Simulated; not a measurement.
The calculation's input:

```
crystal:
  lattice:
    - [2.535, -2.535, 0.0]
    - [2.535, 0.0, -2.535]
    - [5.6473502692, 5.6473502692, 5.6473502692]
  atoms:
    - { symbol: Zr, position: [0.6666666667, 0.6666666667, 0.1496426571] }
    - { symbol: Zr, position: [0.0, 0.0, 0.7481534345] }
    - { symbol: Zr, position: [0.3333333333, 0.3333333333, 0.4488980458] }
    - { symbol: O, position: [0.6666666667, 0.6666666667, 0.3740841987] }
    - { symbol: O, position: [1.0, 0.0, 0.0748288099] }
    - { symbol: O, position: [0.3333333333, 0.3333333333, 0.6733395874] }
    - { symbol: O, position: [0.6666666667, 0.6666666667, 0.8229672817] }
    - { symbol: O, position: [1.0, 1.0, 0.523711893] }
    - { symbol: O, position: [0.3333333333, 0.3333333333, 0.2244565043] }
basis:
  ecutwfc: 500
kpoints:
  mp_grid: { grid: [7, 7, 3] }
hamiltonian:
  xc: r2scan
scf:
  occupations: { method: gaussian, width: 0.05 }
output:
  forces: true
  stress: true
  eigenvalues: true
  write_density: true
  write_potential: true
  elf: true
  volumetric_format: npy
```

Run with:

```sh
dft run input.yaml --threads 2 --pin off --max-ram 5120MiB --backend cpu --events-out ev --progress --plain --runs-dir out
```

Below, planes, directions and counts refer to the conventional cell (a = 3.59 Å, b = 3.59 Å, c = 9.78 Å, α = 90.00°, β = 90.00°, γ = 120.00°).

Space group P-3m1; not relaxed (largest force 0.8 eV/Å); computed pressure about −6 GPa in this cell.

Method: DFT r2SCAN, scalar-relativistic, plane waves, PAW.

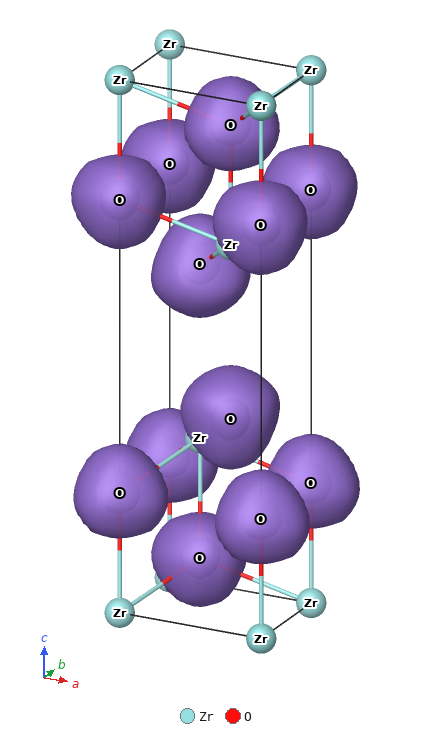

ZrO$_{2}$. Isosurface of the ELF at 0.7 (purple), seen slightly off an axis. Core shells and regions of very low density are left out. Sticks mark near contacts.

Question: Where are the electrons localised?

Answer: The ELF exceeds this value in six regions wrapped around O (the valence shell of each), counted in one cell of 9 atoms. Regions shared between cells count once. Along the contacts the grid gives the following. Zr–O (2.20 Å): the ELF peaks at about 0.85 in the valence shell of O, 0.6 Å from its nucleus, and drops to about 0.15 between the two atoms: no shared electron pair shows on this line.

Question: Metal or insulator at this level of theory?

Answer: It is gapped, with a Kohn–Sham gap of 4.1 eV on the k-point mesh, an upper bound to the gap of this method.

Run time: the r2SCAN single point behind this (9 atoms in its input) needed 7.8 s on 2 threads of virtual AMD Turin (Zen 5), with a peak memory of 0.7 GiB. The host was shared, and the program was a development build.
